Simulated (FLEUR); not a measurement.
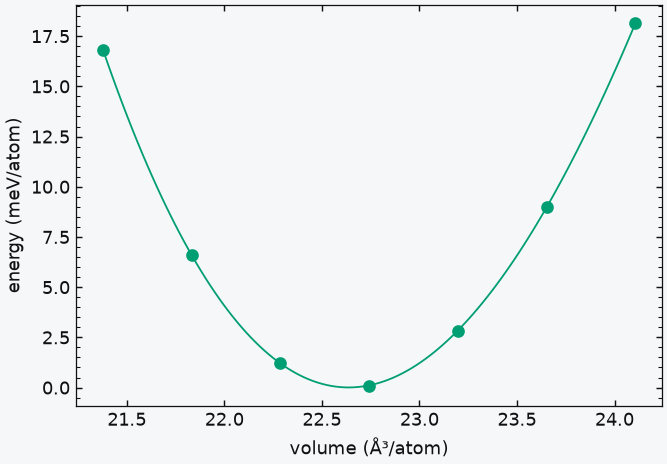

The plot gives the computed energy against volume.

Calculation (FLEUR MaX-R8.1 (later development tree)): all-electron LAPW DFT, no spin polarisation; energies at scaled volumes of the given cell, shape and fractions fixed, counted from the fit's minimum, third-order Birch-Murnaghan fit. Level: PBEsol.

For which of these solids was it computed?
A. GaAs, P6_3mc (No. 186)
B. TlBr, Pm-3m (No. 221)
C. SrCl₂, Fm-3m (No. 225)

A, GaAs: energy from 0.09 meV/atom to 18.14 meV/atom, V0 22.64 Å³/atom, B0 68.8 GPa. The others give: TlBr, energy from 0.20 meV/atom to 26.15 meV/atom, V0 29.99 Å³/atom, B0 26.8 GPa; SrCl₂, energy from 0.29 meV/atom to 23.38 meV/atom, V0 27.47 Å³/atom, B0 38 GPa.

For GaAs, limits of the calculation: the atomic fractions, and in a volume scan the shape, are frozen while scaling, which makes layered, chain and framework solids too stiff.

For TlBr, limits of the calculation: spin-orbit coupling left out, heavy elements.
